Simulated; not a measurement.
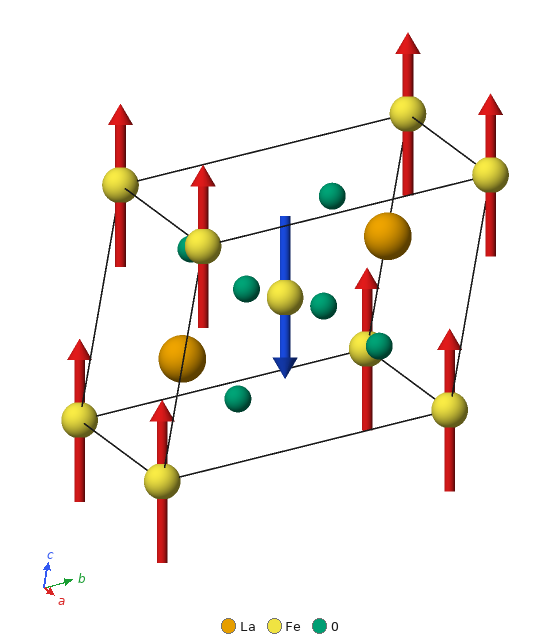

View slightly off an axis, drawn as a spheres-only model. The simulation cell is drawn as a box. Arrows are the site magnetic moments above 0.25 μB (those induced on non-metal atoms are left out); longer means larger, and red and blue are up and down (without spin-orbit coupling the axis itself is arbitrary).

This is the lowest state found for LaFeO$_{3}$. Calculation details: DFT, PAW plane waves, r2SCAN; E_cut = 500 eV, a 4×4×4 grid in reciprocal space, cold smearing of 0.02 eV, collinear spins.

Question: Classify the order and state the moments.

Answer: Antiferromagnetic (within this cell). Site moments: 1 Fe +3.8 μB and 1 Fe −3.8 μB. The net spin moment of the whole cell is 0.0 μB.

The model is a measured structure from the Crystallography Open Database, scaled to 99.6 % of the listed volume; its atoms and cell weren't optimised. The program was used for an electronic-structure calculation on it.

At this level of theory the cell isn't at rest (stretched, at -6 GPa), so its distances can differ from those at equilibrium, the more so the softer the solid, and its magnetic state may change on relaxation.

Time and hardware: the run behind this (10 atoms in its input) took 56 s of wall time on 2 threads (processor not recorded). The program was a development build.
